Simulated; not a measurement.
## AlGaP2: single-point calculation

System: AlGaP2 (slab, 8 atoms in the cell).
Method: DFT PBE+D3(BJ), scalar-relativistic, plane waves, PAW, PAW set soft_1, no spin polarisation.

The structure derives from a Materials Project entry. Figures and captions count atoms from 1; the log counts them from 0 in places.

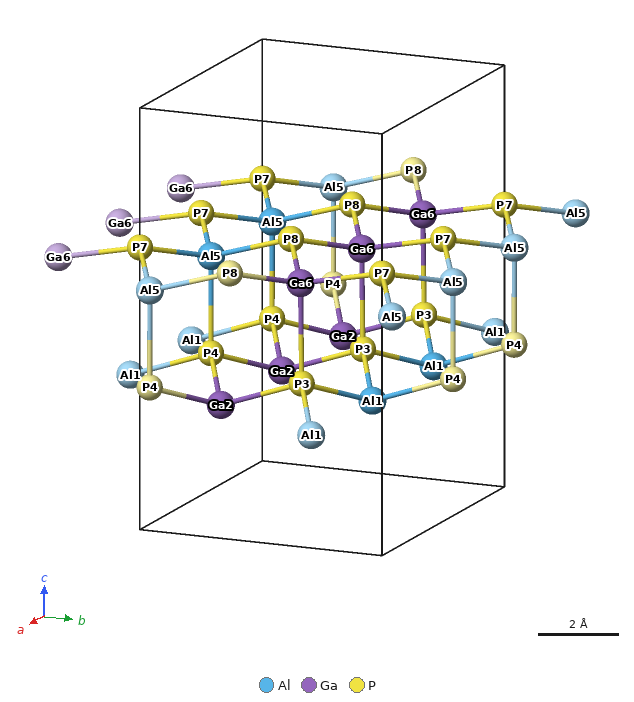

Fig. 1: The input geometry (ball-and-stick view of the 2 × 1 repeat of the cell, with the vacuum cut short, seen slightly off an axis; neighbours outside the cell are drawn fainter; atoms are numbered from 1 in the order of the input). An atom can appear more than once, as a periodic image.

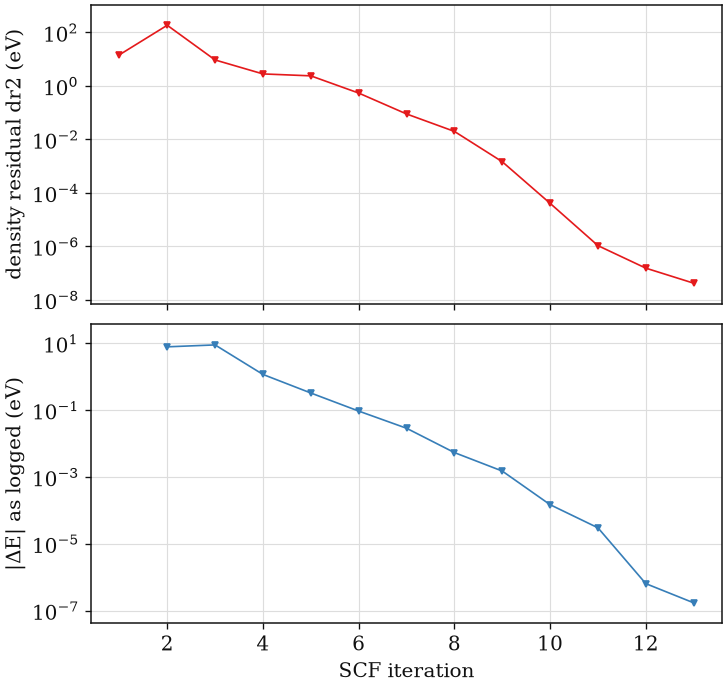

Fig. 2: Convergence of the self-consistent field: density residual dr2 and size of the energy change against the SCF iteration. The residual comes down, with one marked jump up, by a factor of about 15, at step 2.

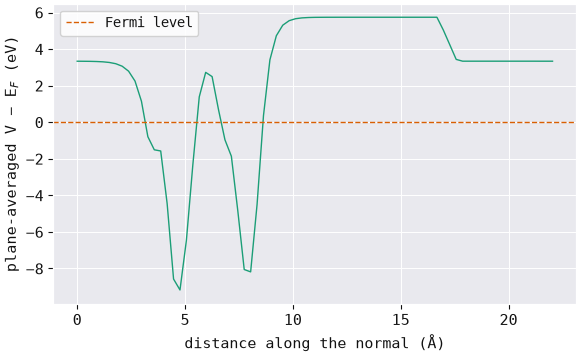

Fig. 3: Plane average of the electrostatic potential energy of an electron across the cell, from the Fermi level. The vacuum level lies 5.74 eV above the Fermi level on the upper side and 3.34 eV on the lower.

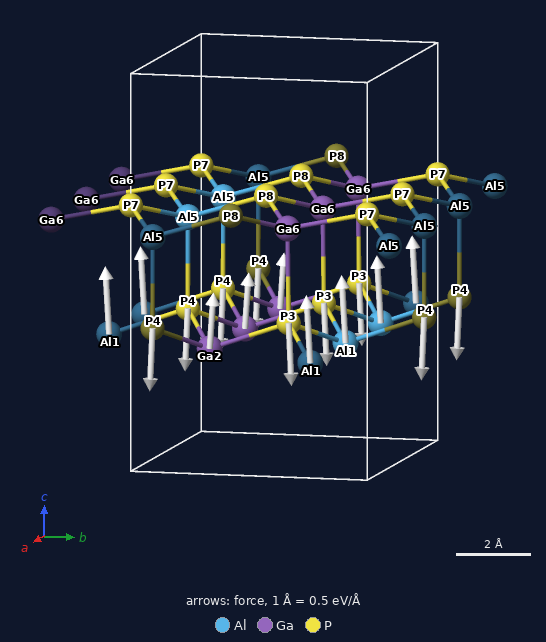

Fig. 4: Forces on the atoms as white arrows (ball-and-stick view of the 2 × 1 repeat of the cell, with the vacuum cut short, seen slightly off an axis; neighbours outside the cell are drawn fainter; atoms are numbered from 1 in the order of the input); the smallest are left out. The largest act on Al1 (0.94 eV/Å); P4 (0.88 eV/Å); P3 (0.87 eV/Å); Ga2 (0.78 eV/Å). The geometry is not a stationary point of this energy.

The input that produced these results follows, with the program's output.

### Input file
```yaml
crystal:
  lattice:
    - [3.85570713, 0.0, 0.0]
    - [0.0, 6.6715905699, 0.0]
    - [0.0, 0.0, 22.3359156019]
  atoms:
    - { symbol: Al, position: [0.5, 0.8340021826, 0.1790837712] }
    - { symbol: Ga, position: [0.0, 0.3340021826, 0.1790837712] }
    - { symbol: P, position: [0.0, 0.6681926577, 0.2141568064] }
    - { symbol: P, position: [0.5, 0.1668127988, 0.2144486825] }
    - { symbol: Al, position: [0.5, 0.1675278236, 0.3275009548] }
    - { symbol: Ga, position: [0.0, 0.6633736962, 0.3310632824] }
    - { symbol: P, position: [0.0, 0.0001603333, 0.3525587976] }
    - { symbol: P, position: [0.5, 0.4977180373, 0.3575369707] }
basis:
  ecutwfc: 420
kpoints:
  mp_grid: { grid: [7, 4, 1] }
hamiltonian:
  xc: pbe
  pseudopotentials: { kind: paw, paw: { folder: soft_1 } }
  dispersion: d3bj
scf:
  occupations: { method: gaussian, width: 0.05 }
output:
  forces: true
  eigenvalues: true
efield:
  axis: 3
  dipole_correction: true
  ramp_width: 0.04
```

Run as:
```bash
dft run input.yaml --threads 1 --pin off --max-ram 3072MiB --backend cpu --events-out ev --progress --plain --runs-dir out
```

### Log
```
Engine: dft, x86_64-unknown-linux-gnu
Pseudopotentials: kind: paw
Pseudopotential: Al, paw, valence charge 3, recommended cutoff 420 eV (normal), [file]
Pseudopotential: Ga, paw, valence charge 13, recommended cutoff 420 eV (normal), [file]
Pseudopotential: P, paw, valence charge 5, recommended cutoff 420 eV (normal), [file]
Functional definition: PBE
  parameter kappa = 0.804
  parameter beta = 0.06672455060314922
  exchange = pbe_x(kappa = kappa, mu = beta*pi^2/3)
  correlation = pbe_c(beta = beta)
Crystal: 8 atoms, lattice volume = 574.562 Å³
Basis set: ecut = 420 eV, 11253 PW (Γ), exchange–correlation on 54×90×300 points (8 copies of the dense FFT grid, shifted against one another)
Bands: 34, of which v1, the nominal top of the filled ones, is band 26 counted from 1 (25 counted from 0)
Symmetry: 2 space group operations
Space group: Pm (ITA 6), of the structure as read, at distance tolerance 8.3e-5 Å
k-points: 12 of 28 (time reversal used)
Non-local potential: Al, projectors of the file, l = 0: 2, l = 1: 2, l = 2: 1
Non-local potential: Ga, projectors of the file, l = 0: 2, l = 1: 2, l = 2: 3, l = 3: 1
Non-local potential: P, projectors of the file, l = 0: 2, l = 1: 2, l = 2: 1
PAW form: soft (Blöchl's): semilocal exchange-correlation on the pseudo side does not see the compensation charge
PAW one-centre angular grid: Al, 110 points (default); XC on 64 Gauss nodes
PAW one-centre angular grid: Ga, 590 points (default); XC on 64 Gauss nodes
PAW one-centre angular grid: P, 110 points (default); XC on 64 Gauss nodes
Initial density: superposition of atomic densities (neutral atoms: chi_scale 0, normalization atom)
Initial wavefunctions: pseudopotential atomic-orbital guess
Functional: x = pbe(κ = 0.804, μ = 0.2195149727645171), c = pbe(β = 0.06672455060314922)
SCF iter   1: F=—  HF=-11668.603564 eV  |F-HF|=—  |Δ(HF+E_count)|=         —  Δρ=2.76e-2  dr2=1.46e1  ethr=3.10e-3  p=-0.000 e·Å  D=-3.84e-8 V/Å  ΔV_dip=0.00 eV  dr2_dipole=2.92e0  V_vac-E_F(+/−)=6.24/6.24 eV  ⟨swp⟩=10.5  Hψ=2497  notcnv=0
efield: sawtooth ramp at fractional position 0.7483 (placed from the atoms, in the widest stretch of the axis that holds none; the zero of the levels goes with the place), width 0.0400; the density the first Hamiltonian is built on has a dipole p = -0.000 e·Å; the dipole correction subtracts the counter field D = -3.84e-8 V/Å, which shifts the + side's vacuum level by +0.00 eV against the − side's; the planar-averaged density in the ramp window peaks in size at 1.2e-6 e/Å³
preconditioner: auto → Resta (q_TF=auto, 1.828 Å⁻¹)  ε∞=1.9  [insulator: Δε(μ)=2.095 eV  Ē_g=11.465 eV  σ=0.050 eV  W_gap=1.00  n_scr=44 (ndim 8)  ℏωp=11.2 eV  f_vac=0.623  D(μ)=0.00/eV (n_scr^D=0)  ε∞_Penn≈1.9  vacuum switching on, ρ_ref=9.5e-3 e/Å³]
SCF iter   2: F=—  HF=-11676.436144 eV  |F-HF|=—  |Δ(HF+E_count)|=    7.83e0  Δρ=3.93e-2  dr2=1.86e2  ethr=3.10e-3  p=-1.170 e·Å  D=-3.68e-1 V/Å  ΔV_dip=8.23 eV  dr2_dipole=6.96e1  V_vac-E_F(+/−)=8.54/0.31 eV  ⟨swp⟩=9.1  Hψ=1429  notcnv=0  defer=33  recentre
preconditioner: auto → LDOS  [metal: Δε(μ)=0.017 eV  Ē_g=11.214 eV  σ=0.050 eV  W_gap=0.19  n_scr=44 (ndim 8)  ℏωp=11.2 eV  f_vac=0.633  D(μ)=5.13/eV (n_scr^D=22)  β→1.0]
SCF iter   3: F=—  HF=-11667.509172 eV  |F-HF|=—  |Δ(HF+E_count)|=    8.93e0  Δρ=2.11e-2  dr2=9.38e0  ethr=3.10e-3  p=-0.026 e·Å  D=-8.11e-3 V/Å  ΔV_dip=0.18 eV  dr2_dipole=2.17e0  V_vac-E_F(+/−)=5.99/5.81 eV  ⟨swp⟩=5.2  Hψ=1108  notcnv=0  defer=31
SCF iter   4: F=—  HF=-11666.338742 eV  |F-HF|=—  |Δ(HF+E_count)|=    1.17e0  Δρ=1.29e-2  dr2=2.82e0  ethr=3.10e-3  p=-0.248 e·Å  D=-7.81e-2 V/Å  ΔV_dip=1.75 eV  dr2_dipole=5.07e-1  V_vac-E_F(+/−)=6.25/4.50 eV  ⟨swp⟩=3.9  Hψ=675  notcnv=0  defer=36
SCF iter   5: F=—  HF=-11666.012310 eV  |F-HF|=—  |Δ(HF+E_count)|=   3.26e-1  Δρ=5.76e-3  dr2=2.39e0  ethr=3.10e-3  p=-0.445 e·Å  D=-1.40e-1 V/Å  ΔV_dip=3.13 eV  dr2_dipole=8.55e-1  V_vac-E_F(+/−)=6.10/2.97 eV  ⟨swp⟩=5.4  Hψ=850  notcnv=0  defer=33
SCF iter   6: F=—  HF=-11665.918392 eV  |F-HF|=—  |Δ(HF+E_count)|=   9.39e-2  Δρ=2.32e-3  dr2=5.43e-1  ethr=3.10e-3  p=-0.403 e·Å  D=-1.27e-1 V/Å  ΔV_dip=2.83 eV  dr2_dipole=1.95e-1  V_vac-E_F(+/−)=5.89/3.05 eV  ⟨swp⟩=1.8  Hψ=470  notcnv=0  defer=34
SCF iter   7: F=—  HF=-11665.889640 eV  |F-HF|=—  |Δ(HF+E_count)|=   2.88e-2  Δρ=9.05e-4  dr2=8.98e-2  ethr=1.05e-3  p=-0.375 e·Å  D=-1.18e-1 V/Å  ΔV_dip=2.64 eV  dr2_dipole=3.28e-2  V_vac-E_F(+/−)=5.79/3.16 eV  ⟨swp⟩=3.1  Hψ=434  notcnv=0  defer=34
SCF iter   8: F=—  HF=-11665.884253 eV  |F-HF|=—  |Δ(HF+E_count)|=   5.39e-3  Δρ=4.75e-4  dr2=2.00e-2  ethr=1.73e-4  p=-0.358 e·Å  D=-1.13e-1 V/Å  ΔV_dip=2.52 eV  dr2_dipole=7.29e-3  V_vac-E_F(+/−)=5.76/3.24 eV  ⟨swp⟩=3.4  Hψ=510  notcnv=0  defer=34
SCF iter   9: F=—  HF=-11665.882739 eV  |F-HF|=—  |Δ(HF+E_count)|=   1.51e-3  Δρ=1.55e-4  dr2=1.47e-3  ethr=3.86e-5  p=-0.347 e·Å  D=-1.09e-1 V/Å  ΔV_dip=2.44 eV  dr2_dipole=5.83e-4  V_vac-E_F(+/−)=5.75/3.30 eV  ⟨swp⟩=2.0  Hψ=450  notcnv=0  defer=34
SCF iter  10: F=—  HF=-11665.882590 eV  |F-HF|=—  |Δ(HF+E_count)|=   1.49e-4  Δρ=5.61e-5  dr2=4.09e-5  ethr=2.82e-6  p=-0.343 e·Å  D=-1.08e-1 V/Å  ΔV_dip=2.41 eV  dr2_dipole=1.08e-5  V_vac-E_F(+/−)=5.74/3.33 eV  ⟨swp⟩=2.5  Hψ=641  notcnv=0  defer=33
SCF iter  11: F=—  HF=-11665.882560 eV  |F-HF|=—  |Δ(HF+E_count)|=   3.03e-5  Δρ=1.21e-5  dr2=1.07e-6  ethr=7.86e-8  p=-0.342 e·Å  D=-1.08e-1 V/Å  ΔV_dip=2.40 eV  dr2_dipole=2.46e-8  V_vac-E_F(+/−)=5.74/3.34 eV  ⟨swp⟩=2.2  Hψ=715  notcnv=0  defer=33
SCF iter  12: F=—  HF=-11665.882561 eV  |F-HF|=—  |Δ(HF+E_count)|=   6.49e-7  Δρ=4.24e-6  dr2=1.54e-7  ethr=2.06e-9  p=-0.341 e·Å  D=-1.08e-1 V/Å  ΔV_dip=2.40 eV  dr2_dipole=2.59e-9  V_vac-E_F(+/−)=5.74/3.34 eV  ⟨swp⟩=2.0  Hψ=657  notcnv=0  defer=33
SCF iter  13: F=-11665.882561 eV  HF=-11665.882561 eV  |F-HF|=1.44e-9  |Δ(HF+E_count)|=   1.73e-7  Δρ=1.83e-6  dr2=4.22e-8  ethr=1.92e-10  p=-0.341 e·Å  D=-1.08e-1 V/Å  ΔV_dip=2.40 eV  dr2_dipole=7.66e-9  V_vac-E_F(+/−)=5.74/3.34 eV  ⟨swp⟩=21.5  Hψ=3031  notcnv=0
SCF 1 converged in 13 iterations: F = -11665.882561 eV  dr2 = 4.22e-8
  greatest PAW one-centre occupation: 0.995 electrons in one spin orbital (limit 2), on the Ga atom at site 1 (counted from 0), in its partial waves of l = 2
SCF converged after 13 iterations
Free energy (F): -11665.882561 eV
Harris-Foulkes:  -11665.882561 eV  (|F-HF|=1.44e-9)
Internal energy: -11665.882561 eV  (E = F + TS)
E sigma→0 (E₀):  -11665.882561 eV
Fermi energy:    -1.417204 eV
Dipole field:    D = -0.107595 V/Å  (p = -0.341639 e·Å, saw-weighted, corrected)
Work function:   Φ+ = 5.7412 eV   Φ− = 3.3379 eV
Levels:          The Fermi level and band energies are counted from a zero that moves with the ramp; work functions are not
--- Per-component energies (eV) ---
  E_band       = -526.699793
  E_kinetic    = 537.046473
  E_local      = -23036.207032  (includes V_loc(G=0)·N_el)
  E_nonlocal   = -36.850380
  E_hartree    = 11632.135547
  E_xc         = -489.446348
  E_vxc        = -408.338955  (∫ρ·V_xc dr)
  E_paw        = -7151.768826  (= ΣΔE_a)
  E_vpaw       = -846.410459  (= ΣTr[D̂ρ^β])
  E_aug_tail   = -0.000414  (compensation charges beyond the density's cutoff)
  E_efield     = 0.018379  (sawtooth field / dipole correction)
  E_vefield    = -0.220308  (∫n·V_field dr)
  E_ewald      = 6880.841162
  E_disp       = -1.651124  (pairwise vdW)
  E_smearing   = -0.000000  (= −TS)
  E_closure    = -0.000000  (closes the sum)
  Σ components = -11665.882561   (vs F -11665.882561, Δ=0.00e0)
--- Forces (eV/Å), atoms counted from 1 ---
  atom   1  Al     0.00000000    -0.05512999     0.93640882
  atom   2  Ga     0.00000000     0.05505534     0.77929724
  atom   3  P      0.00000000     0.04071916    -0.87106916
  atom   4  P      0.00000000    -0.03924013    -0.87542399
  atom   5  Al     0.00000000    -0.00532137    -0.00660508
  atom   6  Ga     0.00000000     0.00631768     0.02451841
  atom   7  P      0.00000000    -0.00463097     0.00353511
  atom   8  P      0.00000000     0.00222210     0.00933171
  max |Σ_I F_I| component: 8.18e-6 eV/Å
--- Band table (eV; the first three rows and the last of 12) ---
  k-point 0: bands = ["-16.7480", "-16.7234", "-16.6929", "-16.6219", "-16.5955", "-15.8334", "-15.7870", "-15.7402", "-15.6958", "-15.6689", "-13.5259", "-12.2070", "-11.9113", "-10.6857", "-8.0050", "-7.2490", "-6.3874", "-4.2405", "-4.0890", "-3.0938", "-3.0321", "-2.8027", "-2.7945", "-2.3592", "-1.8086", "-1.7948", "-0.7879", "-0.5400", "0.1338", "0.5347", "1.0404", "1.6804", "1.7888", "2.1593"]
  k-point 1: bands = ["-16.7483", "-16.7232", "-16.6929", "-16.6217", "-16.5955", "-15.8329", "-15.7870", "-15.7402", "-15.6957", "-15.6690", "-13.3726", "-12.3299", "-11.9860", "-10.9820", "-7.5327", "-6.6014", "-6.2879", "-4.5372", "-3.9537", "-3.9484", "-3.0616", "-3.0310", "-2.8831", "-2.6200", "-2.1157", "-2.0249", "-0.9546", "-0.4449", "0.3652", "1.1059", "1.4528", "1.8882", "2.1770", "2.3803"]
  k-point 2: bands = ["-16.7486", "-16.7229", "-16.6929", "-16.6214", "-16.5955", "-15.8325", "-15.7870", "-15.7402", "-15.6957", "-15.6690", "-13.0276", "-12.8132", "-11.6838", "-11.4439", "-6.7923", "-6.2468", "-5.5086", "-5.2258", "-4.5778", "-4.1808", "-3.6164", "-3.4923", "-2.5810", "-2.4195", "-2.3999", "-2.2958", "-0.6733", "-0.6396", "0.7221", "0.9670", "1.6753", "1.9069", "2.5581", "2.5915"]
  k-point 11: bands = ["-16.7447", "-16.7188", "-16.7025", "-16.6213", "-16.5906", "-15.8047", "-15.7967", "-15.7469", "-15.6901", "-15.6724", "-12.0788", "-11.9765", "-10.8275", "-10.6626", "-8.2588", "-7.6268", "-7.3649", "-6.6914", "-4.3794", "-4.2870", "-4.1119", "-4.0790", "-3.1059", "-3.0324", "-2.3412", "-2.1238", "-0.8567", "-0.8249", "0.0843", "0.5717", "0.9301", "1.6148", "1.8689", "2.0679"]
```

### Results in brief

```tsv
quantity	value
outcome	converged
electrons treated	52
free energy	−11665.8826 eV
vacuum level above the Fermi level, top face	5.74 eV
vacuum level above the Fermi level, bottom face	3.34 eV
Fermi energy	−1.417 eV
gap on the k-point mesh	0.66 eV
work function (upper face)	5.74 eV
largest force (length of the vector)	0.938 eV/Å
hardware	1 thread of AMD EPYC (Zen 5), 32 GiB of memory available, shared host
wall time	13 s
peak memory	0.68 GiB
```
